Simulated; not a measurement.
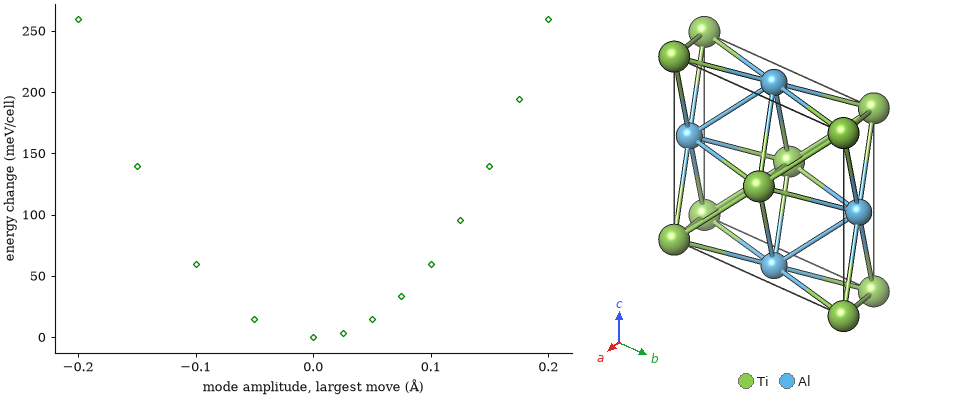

Plotted: energy change against mode amplitude for TiAl, space group P4/mmm (No. 123). The cell is drawn beside the plot.

Structure:
```
CELL_PARAMETERS angstrom
-2.79516 0.00000 0.00000
0.00000 2.79516 4.03874
0.00000 2.79516 -4.03874
ATOMIC_POSITIONS crystal
Ti 0.00000 0.00000 0.00000
Ti 0.00000 0.50000 0.50000
Al 0.50000 0.50000 0.00000
Al 0.50000 0.00000 0.50000
```

Displacement pattern for amplitude 1 (x, y, z for each atom, in the order of the cell):
```json
{"atom": "Ti1", "x": "0.00", "y": "0.00", "z": "-1.00"}
{"atom": "Ti2", "x": "0.00", "y": "0.00", "z": "1.00"}
{"atom": "Al3", "x": "0.00", "y": "-0.76", "z": "0.00"}
{"atom": "Al4", "x": "0.00", "y": "0.76", "z": "0.00"}
```

Method: a normal mode of the cell frozen into a crystal at growing amplitude, by plane-wave density functional theory with PAW datasets, free energies less that of the undisturbed cell; scalar-relativistic. Level: PBEsol, no spin polarisation.

- wave cutoff: 420 eV
- k mesh: 22×14×14
- occupations: Gaussian
- smearing width: 0.15 eV
- k shift: (0, 0, 0) (mesh steps)
- start: relaxed

The points at mode amplitude −0.15, −0.05, 0.1 and 0.2 follow from computed ones by symmetry.

Does the undistorted structure sit at the bottom of the curve?

Answer. Yes: the energy rises on both sides of the starting structure, which is therefore a minimum along this path.

What does the calculation give for the harmonic force constant k (E = k x²/2 near the start)?

Answer. 11.6 eV/Å².

What does the calculation give for the phonon wavenumber?

Answer. 158 cm⁻¹.

Timing: 9 of the runs behind this (PBEsol single point; inputs of 4 atoms) took 24 to 33 s of wall time each (median 28 s), on 2 threads of Intel Xeon Platinum 8259CL (Skylake/Cascade Lake). Launch command: `dft run input.yaml --threads 2 --pin off --max-ram 5120MiB --backend cpu --events-out ev --progress --plain --runs-dir out`. The hosts were shared, and the program was a development build.
